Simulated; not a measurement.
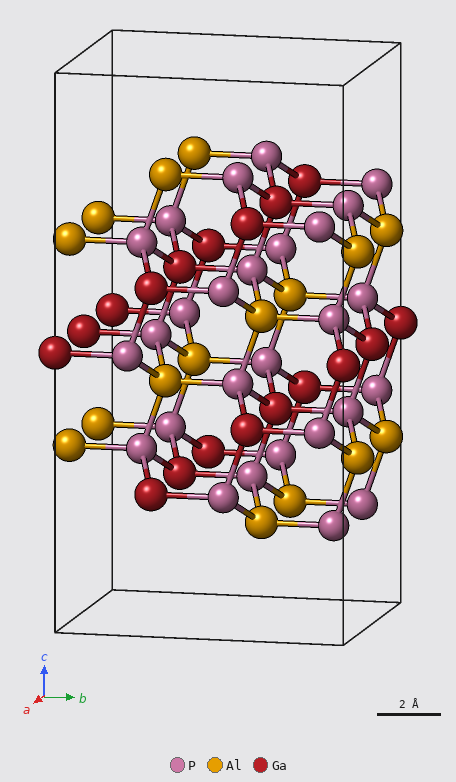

Fig. 1: The structure (ball-and-stick view of the 2 × 1 repeat of the cell, with the vacuum cut short, seen slightly off an axis). An atom can appear more than once, as a periodic image.

Run report: Al$_{6}$Ga$_{5}$P$_{11}$, single-point calculation (part 1 of 2)

Al$_{6}$Ga$_{5}$P$_{11}$ (slab, 22 atoms in the cell), computed with DFT PBEsol, scalar-relativistic, plane waves, PAW, no spin polarisation.

The structure derives from a Materials Project entry. It belongs to a series of runs on one base structure; here: (1 0 2) slab cut from the bulk. Figures and captions count atoms from 1; the log counts them from 0 in places.

Log:
```
Engine: dft, x86_64-unknown-linux-gnu
Pseudopotentials: kind: paw
Pseudopotential: P, paw, valence charge 5, recommended cutoff 420 eV (normal), P.paw
Pseudopotential: Al, paw, valence charge 3, recommended cutoff 420 eV (normal), Al.paw
Pseudopotential: Ga, paw, valence charge 13, recommended cutoff 420 eV (normal), Ga.paw
Functional definition: PBEsol
  exchange = pbesol_x
  correlation = pbesol_c
Crystal: 22 atoms, lattice volume = 953.060 Å³
Basis set: ecut = 420 eV, 18653 PW (Γ), exchange–correlation on 54×128×360 points (8 copies of the dense FFT grid, shifted against one another)
Bands: 91, of which v1, the nominal top of the filled ones, is band 69 counted from 1 (68 counted from 0)
Symmetry: 2 space group operations
Space group: Pm (ITA 6), of the structure as read, at distance tolerance 9.8e-5 Å
k-points: 8 of 21 (time reversal used)
Non-local potential: P, projectors of the file, l = 0: 2, l = 1: 2, l = 2: 2
Non-local potential: Al, projectors of the file, l = 0: 2, l = 1: 2, l = 2: 1
Non-local potential: Ga, projectors of the file, l = 0: 2, l = 1: 2, l = 2: 3, l = 3: 1
PAW form: soft (Blöchl's): semilocal exchange-correlation on the pseudo side does not see the compensation charge
PAW frozen core: P, regenerated for the run's functional, and the local potential with it (the file was generated under x = pbe(κ = 0.804, μ = 0.2195149727645171), c = pbe(β = 0.06672455060314922))
PAW frozen core: Al, regenerated for the run's functional, and the local potential with it (the file was generated under x = pbe(κ = 0.804, μ = 0.2195149727645171), c = pbe(β = 0.06672455060314922))
PAW frozen core: Ga, regenerated for the run's functional, and the local potential with it (the file was generated under x = pbe(κ = 0.804, μ = 0.2195149727645171), c = pbe(β = 0.06672455060314922))
PAW one-centre angular grid: P, 110 points (default); XC on 64 Gauss nodes
PAW one-centre angular grid: Al, 110 points (default); XC on 64 Gauss nodes
PAW one-centre angular grid: Ga, 590 points (default); XC on 64 Gauss nodes
Initial density: superposition of atomic densities (neutral atoms: chi_scale 0, normalization atom), corrected by the library's trained network
Initial wavefunctions: pseudopotential atomic-orbital guess
Functional: x = pbesol(κ = 0.804, μ = 0.12345679012345678), c = pbesol(β = 0.046)
SCF iter   1: F=—  HF=-30005.801266 eV  |F-HF|=—  |Δ(HF+E_count)|=         —  Δρ=3.30e-3  dr2=3.00e-1  ethr=1.77e-3  p=-0.181 e·Å  D=-3.43e-2 V/Å  ΔV_dip=0.90 eV  dr2_dipole=3.43e-3  V_vac-E_F(+/−)=5.20/4.31 eV  ⟨swp⟩=8.8  Hψ=3900  notcnv=0  defer=78
efield: sawtooth ramp at fractional position 0.9800 (placed from the atoms, in the widest stretch of the axis that holds none; the zero of the levels goes with the place), width 0.0400; the density the first Hamiltonian is built on has a dipole p = -0.181 e·Å; the dipole correction subtracts the counter field D = -3.43e-2 V/Å, which shifts the + side's vacuum level by +0.90 eV against the − side's; the planar-averaged density in the ramp window peaks in size at 2.3e-5 e/Å³
preconditioner: auto → LDOS  [metal: Δε(μ)=0.041 eV  Ē_g=11.397 eV  σ=0.050 eV  W_gap=0.42  n_scr=118 (ndim 8)  ℏωp=14.1 eV  f_vac=0.461  D(μ)=9.04/eV (n_scr^D=28)  β→1.0]
SCF iter   2: F=—  HF=-30005.763773 eV  |F-HF|=—  |Δ(HF+E_count)|=   3.75e-2  Δρ=2.22e-3  dr2=3.59e-1  ethr=2.17e-4  p=-0.263 e·Å  D=-4.99e-2 V/Å  ΔV_dip=1.30 eV  dr2_dipole=2.50e-1  V_vac-E_F(+/−)=5.32/4.01 eV  ⟨swp⟩=3.4  Hψ=1284  notcnv=0  defer=121
SCF iter   3: F=—  HF=-30005.742120 eV  |F-HF|=—  |Δ(HF+E_count)|=   2.17e-2  Δρ=1.09e-3  dr2=5.88e-2  ethr=2.17e-4  p=-0.231 e·Å  D=-4.38e-2 V/Å  ΔV_dip=1.14 eV  dr2_dipole=1.06e-2  V_vac-E_F(+/−)=5.28/4.13 eV  ⟨swp⟩=2.1  Hψ=847  notcnv=0  defer=121
SCF iter   4: F=—  HF=-30005.741753 eV  |F-HF|=—  |Δ(HF+E_count)|=   3.67e-4  Δρ=9.12e-4  dr2=6.48e-2  ethr=4.26e-5  p=-0.246 e·Å  D=-4.67e-2 V/Å  ΔV_dip=1.22 eV  dr2_dipole=4.27e-2  V_vac-E_F(+/−)=5.30/4.08 eV  ⟨swp⟩=2.0  Hψ=806  notcnv=0  defer=121
SCF iter   5: F=—  HF=-30005.736822 eV  |F-HF|=—  |Δ(HF+E_count)|=   4.93e-3  Δρ=3.77e-4  dr2=1.01e-2  ethr=4.26e-5  p=-0.239 e·Å  D=-4.54e-2 V/Å  ΔV_dip=1.19 eV  dr2_dipole=5.74e-3  V_vac-E_F(+/−)=5.27/4.09 eV  ⟨swp⟩=2.5  Hψ=919  notcnv=0  defer=121
SCF iter   6: F=—  HF=-30005.736306 eV  |F-HF|=—  |Δ(HF+E_count)|=   5.15e-4  Δρ=1.75e-4  dr2=1.48e-3  ethr=7.33e-6  p=-0.235 e·Å  D=-4.46e-2 V/Å  ΔV_dip=1.16 eV  dr2_dipole=3.15e-4  V_vac-E_F(+/−)=5.27/4.10 eV  ⟨swp⟩=2.1  Hψ=884  notcnv=0  defer=121
SCF iter   7: F=—  HF=-30005.736210 eV  |F-HF|=—  |Δ(HF+E_count)|=   9.63e-5  Δρ=8.53e-5  dr2=2.96e-4  ethr=1.07e-6  p=-0.233 e·Å  D=-4.42e-2 V/Å  ΔV_dip=1.15 eV  dr2_dipole=3.42e-6  V_vac-E_F(+/−)=5.26/4.11 eV  ⟨swp⟩=2.0  Hψ=1131  notcnv=0  defer=121
SCF iter   8: F=—  HF=-30005.736200 eV  |F-HF|=—  |Δ(HF+E_count)|=   1.00e-5  Δρ=4.96e-5  dr2=1.36e-4  ethr=2.15e-7  p=-0.232 e·Å  D=-4.41e-2 V/Å  ΔV_dip=1.15 eV  dr2_dipole=2.17e-6  V_vac-E_F(+/−)=5.26/4.11 eV  ⟨swp⟩=2.0  Hψ=980  notcnv=0  defer=121
SCF iter   9: F=—  HF=-30005.736194 eV  |F-HF|=—  |Δ(HF+E_count)|=   6.06e-6  Δρ=2.90e-5  dr2=3.86e-5  ethr=9.83e-8  p=-0.232 e·Å  D=-4.41e-2 V/Å  ΔV_dip=1.15 eV  dr2_dipole=1.62e-6  V_vac-E_F(+/−)=5.26/4.11 eV  ⟨swp⟩=2.0  Hψ=796  notcnv=0  defer=121
SCF iter  10: F=—  HF=-30005.736072 eV  |F-HF|=—  |Δ(HF+E_count)|=   1.22e-4  Δρ=1.70e-5  dr2=1.12e-5  ethr=2.79e-8  p=-0.232 e·Å  D=-4.41e-2 V/Å  ΔV_dip=1.15 eV  dr2_dipole=1.24e-7  V_vac-E_F(+/−)=5.26/4.11 eV  ⟨swp⟩=2.0  Hψ=1009  notcnv=0  defer=121
SCF iter  11: F=—  HF=-30005.736072 eV  |F-HF|=—  |Δ(HF+E_count)|=   3.11e-7  Δρ=9.22e-6  dr2=2.53e-6  ethr=8.08e-9  p=-0.232 e·Å  D=-4.41e-2 V/Å  ΔV_dip=1.15 eV  dr2_dipole=1.48e-8  V_vac-E_F(+/−)=5.26/4.11 eV  ⟨swp⟩=2.0  Hψ=1145  notcnv=0  defer=121
SCF iter  12: F=—  HF=-30005.736072 eV  |F-HF|=—  |Δ(HF+E_count)|=   1.74e-8  Δρ=4.87e-6  dr2=8.84e-7  ethr=1.83e-9  p=-0.232 e·Å  D=-4.41e-2 V/Å  ΔV_dip=1.15 eV  dr2_dipole=4.65e-9  V_vac-E_F(+/−)=5.26/4.11 eV  ⟨swp⟩=2.0  Hψ=1141  notcnv=0  defer=121
SCF iter  13: F=—  HF=-30005.736072 eV  |F-HF|=—  |Δ(HF+E_count)|=   1.89e-8  Δρ=2.49e-6  dr2=2.66e-7  ethr=6.40e-10  p=-0.232 e·Å  D=-4.41e-2 V/Å  ΔV_dip=1.15 eV  dr2_dipole=2.14e-8  V_vac-E_F(+/−)=5.26/4.11 eV  ⟨swp⟩=2.0  Hψ=793  notcnv=0  defer=121
SCF iter  14: F=-30005.736072 eV  HF=-30005.736072 eV  |F-HF|=3.10e-8  |Δ(HF+E_count)|=   1.36e-8  Δρ=1.32e-6  dr2=5.86e-8  ethr=7.25e-11  p=-0.232 e·Å  D=-4.41e-2 V/Å  ΔV_dip=1.15 eV  dr2_dipole=6.76e-9  V_vac-E_F(+/−)=5.26/4.11 eV  ⟨swp⟩=24.4  Hψ=7419  notcnv=0
SCF 1 converged in 14 iterations: F = -30005.736072 eV  dr2 = 5.86e-8
  greatest PAW one-centre occupation: 0.995 electrons in one spin orbital (limit 2), on the Ga atom at site 2 (counted from 0), in its partial waves of l = 2
```

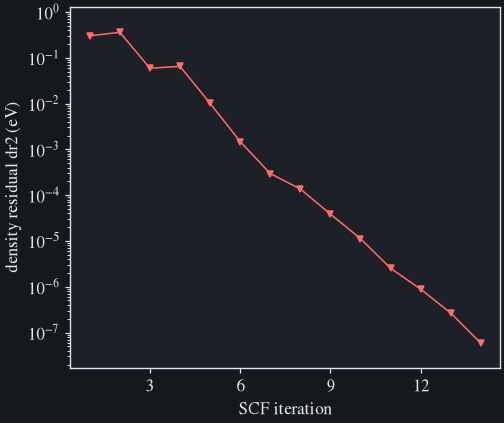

Fig. 2: Convergence of the self-consistent field: density residual dr2 against the SCF iteration. The residual falls almost steadily, with no more than small rises.

```
WARN: The output density's exchange-correlation potential varies sharply where the density is thin. Do not read a vacuum level from v_tot or v_xc, or from such a field of the output density. On a cell that repeats whose density bears no net charge and no dipole along the vacuum's axis use v_es (v_loc + v_h of the components); under efield.dipole_correction with no amplitude use v_es + v_field, which holds any external_charges[].barrier, or the levels of the report's work_function block, which leave it out; under a non-zero efield.amplitude the vacuum is tilted and has no level; on a cell that repeats and bears such a dipole with no correction it is tilted too, and efield.dipole_correction with no amplitude gives each side of its ramp a level where efield: is served; in a cell that repeats whose density bears a net charge (total_charge, or a fill off its count) it is curved and has none; of a slab under crystal.periodic whose density bears no net charge use v_es, which has a level on each side, short of where the two are joined; of another it falls or rises all the way out and has none; of a slab beside external_charges read slab_vacuum_level instead, which it has where they leave it neutral. The grid or the basis barely resolves most such structure, and the values can differ between equally converged runs; as a rule a tighter scf.convergence.dr2_threshold does not remove it. Where the density itself ripples (under the LDA too) a higher basis.ecutwfc lessens it. The files hold the spikes' plane waves up to the density's cutoff. Files: v_tot_of_output_density and the like, and their columns of v_z.tsv (output.write_potential); v_xc_of_output_density and the like, and their columns of v_comp_z.tsv (output.write_potential_components). Measured: with its Gaussian average of σ = 0.25 Å subtracted twice, the exchange-correlation potential is over 0.1 eV at 4 of the grid points where the equally averaged density (valence and model cores) is under 1e-3 e/Å³, and 0.117 eV at the most among them, at an averaged density of 9.8e-9 e/Å³. See output.write_potential in the manual, Limitations
SCF converged after 14 iterations
Free energy (F): -30005.736072 eV
Harris-Foulkes:  -30005.736072 eV  (|F-HF|=3.10e-8)
Internal energy: -30005.723994 eV  (E = F + TS)
E sigma→0 (E₀):  -30005.730033 eV
Entropy (-TS):   -0.012078 eV (-0.549 meV/atom)
Fermi energy:    0.528955 eV
Dipole field:    D = -0.044140 V/Å  (p = -0.232483 e·Å, saw-weighted, corrected)
Work function:   Φ+ = 5.2633 eV   Φ− = 4.1098 eV
Levels:          The Fermi level and band energies are counted from a zero that moves with the ramp; work functions are not
--- Per-component energies (eV) ---
  E_band       = -1114.304057
  E_kinetic    = 1474.521000
  E_local      = -74949.877478  (includes V_loc(G=0)·N_el)
  E_nonlocal   = 2568.406371
  E_hartree    = 36535.706657
  E_xc         = -1239.932089
  E_vxc        = -1119.540821  (∫ρ·V_xc dr)
  E_paw        = -18570.040693  (= ΣΔE_a)
  E_vpaw       = -2159.241175  (= ΣTr[D̂ρ^β])
  E_aug_tail   = -0.000536  (compensation charges beyond the density's cutoff)
  E_efield     = 0.005131  (sawtooth field / dipole correction)
  E_vefield    = 0.014308  (∫n·V_field dr)
  E_ewald      = 24170.550862
  E_core_change = 4.936780  (= ΣΔE_core)
  E_smearing   = -0.012078  (= −TS)
  E_closure    = 0.000000  (closes the sum)
  Σ components = -30005.736072   (vs F -30005.736072, Δ=0.00e0)
--- Forces (eV/Å), atoms counted from 1 ---
  atom   1  P     -0.00000000    -0.51041689    -0.57366964
  atom   2  Al     0.00000000     1.57726697     1.33449059
  atom   3  Ga     0.00000000    -0.01835777     0.72272826
  atom   4  P     -0.00000000    -0.69272317    -1.25601053
  atom   5  P     -0.00000000    -0.18966127    -0.65037242
  atom   6  Al    -0.00000000    -0.72271273    -0.20158701
  atom   7  Ga     0.00000000     0.41642962     0.54328078
  atom   8  P      0.00000000     0.14165850    -0.00873684
  atom   9  P     -0.00000000    -0.12206901    -0.46352917
  atom  10  Al     0.00000000     0.16070416     0.31052722
  atom  11  Ga     0.00000000    -0.29105705     0.18359678
  atom  12  P     -0.00000000    -0.12746069    -0.20354210
  atom  13  P     -0.00000000     0.13206388    -0.32478104
  atom  14  Al     0.00000000     0.12114462     0.37617097
  atom  15  Ga     0.00000000     0.43527142     0.19471653
  atom  16  P     -0.00000000    -0.18723233    -0.45348227
  atom  17  P      0.00000000    -0.38500598     0.05019406
  atom  18  Al     0.00000000    -0.60087048     0.48053397
  atom  19  Ga     0.00000000    -0.08020167     0.34258827
  atom  20  P     -0.00000000     0.28500761    -0.03565514
  atom  21  P      0.00000000    -0.40656503     0.47339903
  atom  22  Al    -0.00000000     1.06477516    -0.84081269
  max |Σ_I F_I| component: 4.76e-5 eV/Å
--- Stress (GPa, compression-positive) ---
       -0.780493       0.000000      -0.000000
        0.000000      -1.061470       0.186570
       -0.000000       0.186567       0.090799
  P = ⅓ Tr σ = -0.5837 GPa (-5.837 kbar)
--- Band table (eV; the first three rows and the last of 8) ---
```

The PBEsol single point behind this (22 atoms in its input) took 43 s on 2 threads of Intel Xeon 6975P-C (Granite Rapids), with a peak memory of 1.6 GiB. The command was `dft run input.yaml --threads 2 --pin off --max-ram 5120MiB --backend cpu --events-out ev --progress --plain --runs-dir out`. The host was shared, and the program was a development build.
